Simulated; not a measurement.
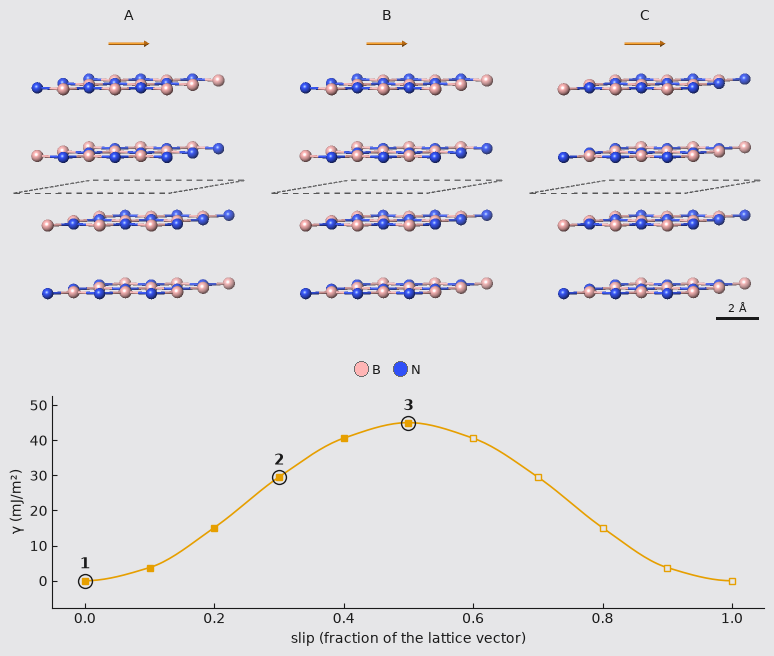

Solid BN (P6_3/mmc): the crystal above a cut along the (0 0 1) plane of the conventional cell (between a plane of B/N below and one of B/N above, 3.31 Å apart) is slid rigidly by fractions of an in-plane lattice vector 2.51 Å long (a generalised stacking fault). One cut stands in each cell, which starts 13.2 Å high; nothing is relaxed, and the dashed outline marks the cut, the arrow on top the direction of slip. The frames are shuffled; the numbered points of the plot belong to them. Hollow markers are points alike by symmetry, not computed again. A ball-and-stick model of the layers on both sides of the cut, seen from the side, nearly along the cut plane.

The calculation used an electronic-structure code, DFT PBE+D3(BJ), scalar-relativistic, plane waves, PAW. Settings: plane-wave cutoff 420 eV; k-point mesh 10 × 10 × 2; occupations gaussian; smearing width 0.05 eV; no spin polarisation. Energies (free energies at the smearing named) are counted from the relaxed crystal.

### Which frame belongs to which numbered point?

Point 1 is frame C (the slip 0.00, 0.0 mJ/m²); 2 is frame A (the slip 0.30, 29.5 mJ/m²); 3 is frame B (the slip 0.50, 45.0 mJ/m²). The curve starts and ends at zero, since a full lattice vector restores the crystal. Its highest computed point is 45.0 mJ/m² at slip 0.50, which the unstable stacking-fault energy of this rigid path equals or slightly exceeds. No local minimum shows among the points, so there is no metastable fault on this line. The path is symmetric about half-way. Relaxation across the fault would lower the values.

Cost: 6 of the runs behind this (PBE+D3(BJ) single point; inputs of 8 atoms) took 1.8 to 4.5 s of wall time each (median 4.4 s), on 2 threads of Arm Neoverse V1. Launch command: `dft run input.yaml --threads 2 --pin off --max-ram 5120MiB --backend cpu --events-out ev --progress --plain --runs-dir out`. The hosts were shared with other jobs. The program was a development build.
